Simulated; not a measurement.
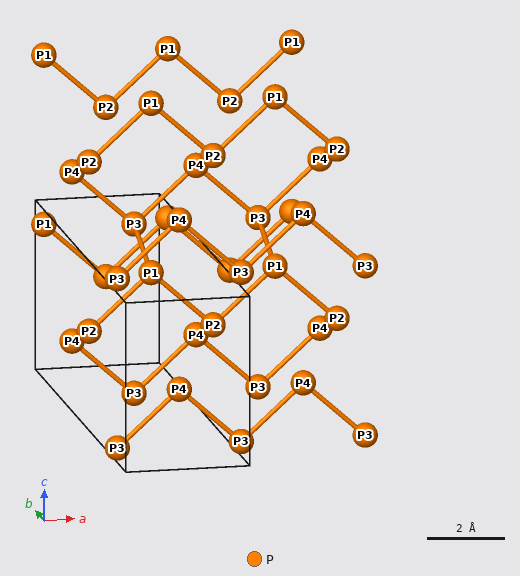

The starting point is crystalline P (set up in Cmce). A ball-and-stick model of the conventional cell (2 times the calculation's cell), repeated 2 × 1 × 2 with one cell outlined, seen slightly off an axis. Lengths and directions refer to the drawn axes.

Method: DFT PBE, scalar-relativistic, plane waves, PAW. Set-up: plane-wave cutoff 420 eV; occupations gaussian; no spin polarisation. The k-mesh is chosen for each cell (12×12×8, 10×10×12). Smearing widths differ between the runs.

Now this is done to it. Every phosphorus atom is replaced by silicon, which gives Si. Cell and atoms are relaxed again (to zero pressure within 0.1 GPa, forces under 0.01 eV/Å).

### Predict the response.

The volume per atom goes from 21.28 to 16.93 Å³. The drawn cell changes as follows: a 3.310 → 4.793 Å (+44.8 %), b 11.285 → 7.571 Å (−32.9 %), c 4.558 → 3.733 Å (−18.1 %); the volume changes by −20.4 %. The space group stays Cmce (No. 64). The gap on the k-mesh of 0.12 eV closes: the variant is metallic.

Drawn alike, the variant:

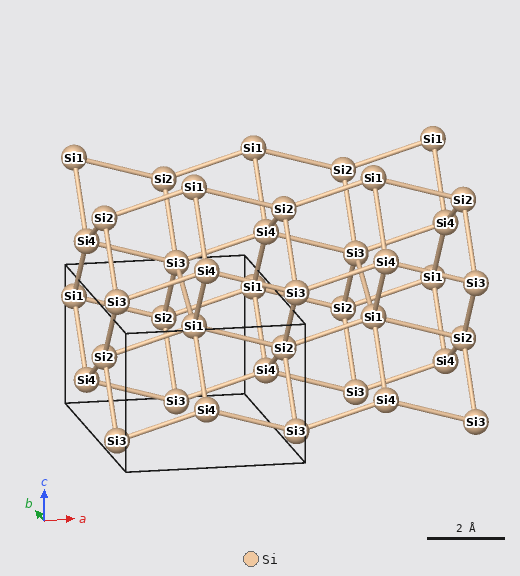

Limits of the set-up: without a dispersion correction the spacing of layers or molecules that only dispersion holds together is unreliable.

Of two of the runs behind this (PBE cell relaxation; inputs of 4 atoms), the shorter needed 44 s of wall time and the longer 71 s, on one thread of Arm Neoverse V2. Launch command: `dft run input.yaml --threads 1 --pin off --max-ram 2560MiB --backend cpu --events-out ev --progress --plain --runs-dir out`. The hosts were shared, and the program was a development build.
